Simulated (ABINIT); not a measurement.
Run report: Hg, positron calculation (part 2 of 2)

Continued. System: Hg (I4/mmm, 1 atom in the cell). Method: Kohn-Sham DFT of a periodic cell, PBEsol, JTH PAW PBE v2.0, no spin polarisation (ABINIT 10.8.3); cutoff 408.17 eV, 7×7×7 k-mesh, fermi-dirac of 0.1 eV. The structure derives from a Materials Project entry.

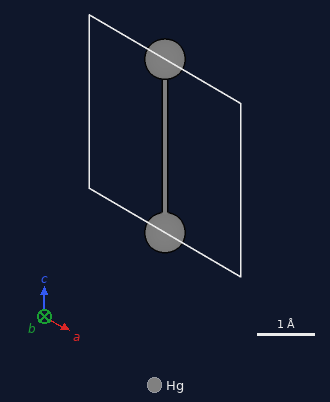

The structure (ball-and-stick view of the cell of the calculation, along the b axis; atoms are numbered from 1 in the order of the input).

### Output, continued
```
--- !EnergyTerms
iteration_state     : {dtset: 1, }
comment             : Components of total free energy in Hartree
kinetic             :  1.01514352429922E+01
hartree             :  7.54766543197772E+00
xc                  : -3.18589960116858E+00
Ewald energy        : -3.66813984013769E+01
psp_core            :  2.81641665691023E+00
local_psp           : -2.31875784820735E+01
PAW spherical_terms :  2.86587987139390E-01
internal            : -4.22527711655994E+01
'-kT*entropy'       : -3.62214653632122E-04
total_energy        : -4.22531333802531E+01
total_energy_eV     : -1.14976633251302E+03
...

--- !EnergyTermsDC
iteration_state     : {dtset: 1, }
comment             : '"Double-counting" decomposition of free energy'
band_energy         : -1.14892185854885E+00
Ewald energy        : -3.66813984013769E+01
psp_core            :  2.81641665691023E+00
xc_dc               : -6.84851457686501E+00
PAW spherical_terms : -3.90365119891677E-01
internal            : -4.22527832997722E+01
'-kT*entropy'       : -3.62214653632122E-04
total_energy_dc     : -4.22531455144259E+01
total_energy_dc_eV  : -1.14976666270068E+03
...

--- !EnergyTermsWithPAWCore
iteration_state     : {dtset: 1, }
comment             : 'Components of total free energy, including PAW core contributions'
Total energy        : -1.96174259493619E+04
Total energy DC     : -1.96174259614960E+04
Total energy (eV)   : -5.33817354660016E+05
Total energy DC (eV): -5.33817354990204E+05
...

 Cartesian components of stress tensor (hartree/bohr^3)
  sigma(1 1)=  1.09523393E-04  sigma(3 2)=  0.00000000E+00
  sigma(2 2)=  1.09523393E-04  sigma(3 1)=  0.00000000E+00
  sigma(3 3)=  1.19605863E-04  sigma(2 1)=  0.00000000E+00

-Cartesian components of stress tensor (GPa)         [Pressure= -3.3212E+00 GPa]
- sigma(1 1)=  3.22228946E+00  sigma(3 2)=  0.00000000E+00
- sigma(2 2)=  3.22228946E+00  sigma(3 1)=  0.00000000E+00
- sigma(3 3)=  3.51892599E+00  sigma(2 1)=  0.00000000E+00

================================================================================
== DATASET  2 ==================================================================

--- !DatasetInfo
iteration_state: {dtset: 2, }
dimensions: {natom: 1, nkpt: 1, mband: 1, nsppol: 1, nspinor: 1, nspden: 1, mpw: 266, }
cutoff_energies: {ecut:  15.0, pawecutdg:  30.0, }
electrons: {nelect:   1.00000000E+00, charge:   0.00000000E+00, occopt:   2.00000000E+00, tsmear:   1.00000000E-02, }
meta: {optdriver: 0, ionmov: 0, optcell: 0, iscf: 17, paral_kgb: 0, }
...

 mkfilename : getden/=0, take file _DEN from output of DATASET   1.

 Real(R)+Recip(G) space primitive vectors, cartesian coordinates (Bohr,Bohr^-1):
 R(1)= -3.5465179  3.5465179  3.6223118  G(1)=  0.0000000  0.1409834  0.1380334
 R(2)=  3.5465179 -3.5465179  3.6223118  G(2)=  0.1409834  0.0000000  0.1380334
 R(3)=  3.5465179  3.5465179 -3.6223118  G(3)=  0.1409834  0.1409834  0.0000000
 Unit cell volume ucvol=  1.8224269E+02 bohr^3
 Angles (23,13,12)=  1.10047371E+02  1.10047371E+02  1.08324965E+02 degrees

 Coarse grid specifications (used for wave-functions):

 getcut: wavevector=  0.0000  0.0000  0.0000  ngfft=  24  24  24
         ecut(hartree)=     15.000   => boxcut(ratio)=   2.22546

 getcut : COMMENT -
  Note that boxcut > 2.2 ; recall that boxcut=Gcut(box)/Gcut(sphere) = 2
  is sufficient for exact treatment of convolution.
  Such a large boxcut is a waste : you could raise ecut
  e.g. ecut=   18.572490 Hartrees makes boxcut=2

 Fine grid specifications (used for densities):

 getcut: wavevector=  0.0000  0.0000  0.0000  ngfft=  32  32  32
         ecut(hartree)=     30.000   => boxcut(ratio)=   2.09933

--- Pseudopotential description ------------------------------------------------
- pspini: atom type   1  psp file is ./Hg.GGA_PBE-JTH.xml
 Pseudopotential format is: paw10
 basis_size (lnmax)=  6 (lmn_size= 18), orbitals=   0   0   1   1   2   2
 Spheres core radius: rc_sph= 2.40020299
 Shapefunction is SIN type: shapef(r)=[sin(pi*r/rshp)/(pi*r/rshp)]**2
 Radius for shape functions =  2.25617906
 Compensation charge density is not taken into account in XC energy/potential

--------------------------------------------------------------------------------

================================================================================

--- !BeginCycle
iteration_state: {dtset: 2, }
solver: {iscf: 17, nstep: 80, nline: 4, wfoptalg: 10, }
tolerances: {toldfe: 1.00E-09, }
...

     iter   Etot(hartree)      deltaE(h)  residm     nres2
 ETOT  1  -42.553862528493    -4.255E+01 1.453E-01 3.498E-01
 ETOT  2  -42.575399300710    -2.154E-02 1.213E-03 9.358E-02
 ETOT  3  -42.575659658114    -2.604E-04 1.761E-03 6.739E-03
 ETOT  4  -42.575789666373    -1.300E-04 1.840E-04 1.656E-04
 ETOT  5  -42.575858509949    -6.884E-05 5.088E-04 3.676E-05
 ETOT  6  -42.575896016035    -3.751E-05 5.296E-05 1.102E-05
 ETOT  7  -42.575916458275    -2.044E-05 1.512E-04 1.983E-06
 ETOT  8  -42.575927665587    -1.121E-05 1.623E-05 4.988E-06
 ETOT  9  -42.575933807926    -6.142E-06 4.531E-05 3.376E-06
 ETOT 10  -42.575937183021    -3.375E-06 4.972E-06 2.479E-06
 ETOT 11  -42.575939037291    -1.854E-06 1.365E-05 4.219E-05
 ETOT 12  -42.575940057025    -1.020E-06 1.518E-06 2.815E-08
 ETOT 13  -42.575940617818    -5.608E-07 4.119E-06 3.993E-07
 ETOT 14  -42.575940926336    -3.085E-07 4.621E-07 4.425E-08
 ETOT 15  -42.575941096077    -1.697E-07 1.245E-06 2.039E-09
 ETOT 16  -42.575941189482    -9.340E-08 1.404E-07 2.253E-08
 ETOT 17  -42.575941240885    -5.140E-08 3.766E-07 1.036E-08
 ETOT 18  -42.575941269177    -2.829E-08 4.262E-08 9.972E-08
 ETOT 19  -42.575941284750    -1.557E-08 1.140E-07 8.082E-09
 ETOT 20  -42.575941293322    -8.573E-09 1.293E-08 8.737E-11
 ETOT 21  -42.575941298042    -4.720E-09 3.451E-08 1.110E-09
 ETOT 22  -42.575941300641    -2.599E-09 3.925E-09 1.840E-09
 ETOT 23  -42.575941302072    -1.431E-09 1.045E-08 4.425E-09
 ETOT 24  -42.575941302860    -7.881E-10 1.191E-09 2.628E-09
 ETOT 25  -42.575941303294    -4.341E-10 3.168E-09 9.060E-10

 At SCF step   25, etot is converged :
  for the second time, diff in etot=  4.341E-10 < toldfe=  1.000E-09

--- !ResultsGS
iteration_state: {dtset: 2, }
comment   : Summary of ground state results
lattice_vectors:
- [ -3.5465179,   3.5465179,   3.6223118, ]
- [  3.5465179,  -3.5465179,   3.6223118, ]
- [  3.5465179,   3.5465179,  -3.6223118, ]
lattice_lengths: [   6.18682,    6.18682,    6.18682, ]
lattice_angles: [110.047, 110.047, 108.325, ] # degrees, (23, 13, 12)
lattice_volume:   1.8224269E+02
convergence: {deltae: -4.341E-10, res2:  9.060E-10, residm:  3.168E-09, diffor:  0.000E+00, }
etotal    :  -4.25759413E+01
entropy   :   0.00000000E+00
fermie    :  -3.22795789E-01
cartesian_stress_tensor: null
pressure_GPa: null
xred      :
- [  5.0000E-01,   5.0000E-01,  -1.4855E-17, Hg]
cartesian_forces: null
force_length_stats: {min: null, max: null, mean: null, }
...

 Integrated electronic density in atomic spheres:
 ------------------------------------------------
 Atom  Sphere_radius  Integrated_density
    1        2.40020          0.08682221

--------------------------------------------------------------------------------
 Results for electron-positron annihilation:

 # Zero-positron density limit of Arponen and Pajanne fitted by Sterne & Kaiser
   Ref.: P.A. Sterne and J.H. Kaiser, Phys. Rev. B 43, 13892 (1991)
 # Enhancement factor of Sterne & Kaiser
   Ref.: P.A. Sterne and J.H. Kaiser, Phys. Rev. B 43, 13892 (1991)

 Positron lifetime                         (ps)   =  1.89190042E+02
 Positron lifetime with IPM for core elec. (ps)   =  1.91771807E+02
 Annihilation rate                         (ns-1) =  5.28569046E+00
 Annihilation rate with IPM for core elec. (ns-1) =  5.21453083E+00

 Annihilation rate core/valence decomposition:
   Core    contribution to ann.rate          (ns-1) =  6.74060648E-01
   Valence contribution to ann.rate          (ns-1) =  4.61162981E+00
   Core    contribution to ann.rate with IPM (ns-1) =  5.65126378E-01
   Valence contribution to ann.rate with IPM (ns-1) =  4.64940445E+00

 Annihilation rate PAW decomposition:
   Plane-wave contribution to ann.rate          (ns-1) =  4.67336894E+00
   Plane-wave valence contribution to ann.rate  (ns-1) =  4.60882973E+00
   On-site core contribution to ann.rate        (ns-1) =  6.09521432E-01
   On-site valence contribution to ann.rate     (ns-1) =  2.80008443E-03
   Plane-wave contribution to ann.rate with IPM (ns-1) =  4.65081643E+00
   Plane-wave core contrb. to ann.rate with IPM (ns-1) =  2.01610197E-02

      (*) IPM=Independent particle Model

================================================================================

 ----iterations are completed or convergence reached----

 Mean square residual over all n,k,spin=   31.684E-10; max=  31.684E-10
 reduced coordinates (array xred) for    1 atoms
       0.500000000000      0.500000000000     -0.000000000000
 rms dE/dt=  0.0000E+00; max dE/dt=  0.0000E+00; dE/dt below (all hartree)
    1       0.000000000000      0.000000000000      0.000000000000

 cartesian coordinates (angstrom) at end:
    1     -0.00000000000000    -0.00000000000000     1.91684485500000
 length scales=  1.000000000000  1.000000000000  1.000000000000 bohr
              =  0.529177210544  0.529177210544  0.529177210544 angstroms
 Fermi (or HOMO) energy (hartree) =  -0.32280   Average Vxc (hartree)=  -0.32445
 Eigenvalues (hartree) for nkpt=   1  k points:
 kpt#   1, nband=  1, wtk=  1.00000, kpt=  0.0000  0.0000  0.0000 (reduced coord)
  -0.32280

--- !EnergyTerms
iteration_state     : {dtset: 2, }
comment             : Components of total free energy in Hartree
kinetic             :  1.09846674113883E-01
local_psp           : -5.99760901284687E-01
PAW spherical_terms :  5.72299951733357E-02
positronic          : -4.32684231997470E-01
electronic          : -4.22531455144259E+01
electron_positron_interaction:  1.09888065457717E-01
total_energy        : -4.25759416809656E+01
total_energy_eV     : -1.15855039386712E+03
...

--- !EnergyTermsDC
iteration_state     : {dtset: 2, }
comment             : '"Double-counting" decomposition of free energy'
band_energy         : -3.22795788868511E-01
PAW spherical_terms :  0.00000000000000E+00
electron_positron_dc: -1.09888065457717E-01
positronic          : -4.32683854326228E-01
electronic          : -4.22531455144259E+01
electron_positron_interaction:  1.09888065457717E-01
total_energy_dc     : -4.25759413032944E+01
total_energy_dc_eV  : -1.15855038359016E+03
...

== END DATASET(S) ==============================================================
================================================================================

 -outvars: echo values of variables after computation  --------
            acell      1.0000000000E+00  1.0000000000E+00  1.0000000000E+00 Bohr
           etotal1    -4.2253145514E+01
           etotal2    -4.2575941303E+01
            fcart1    -0.0000000000E+00 -0.0000000000E+00 -0.0000000000E+00
            fcart2     9.9999999999E+99  9.9999999999E+99  9.9999999999E+99
            rprim     -3.5465178734E+00  3.5465178734E+00  3.6223118018E+00
                       3.5465178734E+00 -3.5465178734E+00  3.6223118018E+00
                       3.5465178734E+00  3.5465178734E+00 -3.6223118018E+00
           strten1     1.0952339255E-04  1.0952339255E-04  1.1960586331E-04
                       0.0000000000E+00  0.0000000000E+00  0.0000000000E+00
           strten2     9.9999999999E+99  9.9999999999E+99  9.9999999999E+99
                       9.9999999999E+99  9.9999999999E+99  9.9999999999E+99
           xangst     -1.2361818906E-18 -5.4520760146E-17  1.9168448550E+00
             xred      5.0000000000E-01  5.0000000000E-01 -1.4854760899E-17
 Calculation completed.
```

This output came from the following input.

### Input
```
# Datasets
ndtset 2

# Pseudopotentials
pp_dirpath "./"
pseudos "Hg.GGA_PBE-JTH.xml"

# Structure
structure "poscar:POSCAR"
natom 1

# Plane-wave basis
ecut 15.0
pawecutdg 30.0

# Exchange and correlation
ixc -116133

# SCF cycle
nstep 80

# Output
iomode 3
prteig 0
prtebands 0
prtwf 0

# Dataset 1: electrons
kptopt1 1
ngkpt1 7 7 7
nshiftk1 1
shiftk1 0.0 0.0 0.0
nband1 10
occopt1 3
tsmear1 0.00367493
tolvrs1 1.0e-10
prtden1 1

# Dataset 2: positron in the electrons' density
positron2 1
ixcpositron2 11
getden2 1
kptopt2 0
nkpt2 1
kpt2 0.0 0.0 0.0
nband2 1
occopt2 2
occ2 1.0
posocc2 1.0
toldfe2 1.0e-9
optforces2 0
optstress2 0
prtden2 0
```

### File POSCAR
```
Hg
1.0
   -1.8767364354      1.8767364354      1.9168448550
    1.8767364354     -1.8767364354      1.9168448550
    1.8767364354      1.8767364354     -1.9168448550
Hg
1
Direct
    0.5000000000      0.5000000000      0.0000000000  Hg
```

Launch command:
```bash
abinit run.abi > log 2>&1
```

### Results in brief

| quantity | value |
| --- | --- |
| outcome | converged |
| space group (tolerance 0.01 Å) | I4/mmm (139) |
| electrons treated | 12 |
| free energy | −1149.7667 eV |
| positron lifetime (one of the program's estimates) | 189.2 ps |
| Fermi energy | 2.990 eV |
| gap on the k-point mesh | none (metallic) |
| pressure | −3.32 GPa |
| largest force (length of the vector) | under 0.001 eV/Å |
| hardware | 1 thread of Arm Neoverse V2, 24 GiB of memory available, shared host |
| wall time | 10 s |
| peak memory | 0.1 GiB |

### Remarks

Points of doubt noted for this run: PAW basis incomplete for positron. Spin–orbit coupling is left out, which matters for Hg.
